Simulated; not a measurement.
System: rocksalt NaF, space group Fm-3m, 2 atoms in the primitive cell, relaxed with r2SCAN; unstrained, cubic a = 4.594 Å. The cell is strained along x with the other two lengths held; symmetry fixes the atoms. Points keep the names of the unstrained cell; those that the strain makes unlike carry their directions on the cubic axes x, y, z. PBE, built-in PAW set, no spin polarisation, no spin-orbit coupling, 10×10×10 k mesh, 420 eV cutoff.

At 0 % the lowest conduction levels at the points plotted lie 6.46 eV (Γ), 10.95 eV (L), 13.37 eV (X [100]) and 13.37 eV (X [010]/[001]) above the valence top at Γ.

### How does each level move from −5.64 % to +1.02 %?

Γ falls by 0.38 eV, L falls by 0.42 eV, X [100] goes from 13.21 through a maximum of 13.37 eV near 0 % to 13.19 eV and X [010]/[001] falls by 0.26 eV. Unstrained, the X points are equivalent. At −5.64 % the lowest conduction level is 13.21 eV at X [100] and 13.59 eV at X [010]/[001] above the valence top, a splitting of 0.38 eV, or 68 meV for each 1 % of strain on average. The lowest is the one at Γ, over the whole range, so among these points the gap stays direct.

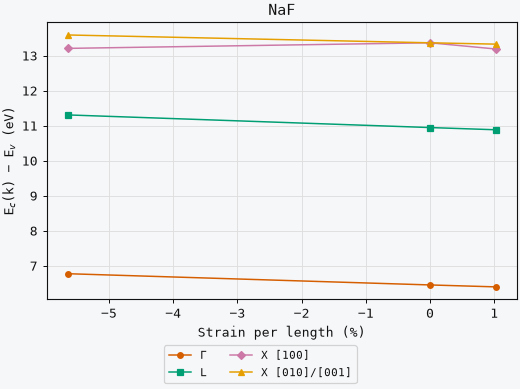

Lowest conduction level at each named k point, counted from the valence-band top at Γ.

| strain | Γ (eV) | L (eV) | X [100] (eV) | X [010]/[001] (eV) |
| --- | --- | --- | --- | --- |
| −5.64 % | 6.78 | 11.31 | 13.21 | 13.59 |
| 0 % | 6.46 | 10.95 | 13.37 | 13.37 |
| +1.02 % | 6.40 | 10.89 | 13.19 | 13.33 |

The strain splits the threefold valence top at Γ, and levels count from its highest part. LDA, GGA and most meta-GGA functionals understate gaps. The usual form of NaF is rocksalt.

Timing: 3 timed runs behind this (PBE single point; inputs of 2 atoms) took 0.72 to 1.4 s of wall time each, on 4 threads of Arm Neoverse N1. Launch command: `dft run input.yaml --threads 4 --pin off --max-ram 5529MiB --backend cpu --events-out ev --progress --plain --runs-dir out`. The hosts were shared with other jobs. The program was a development build.
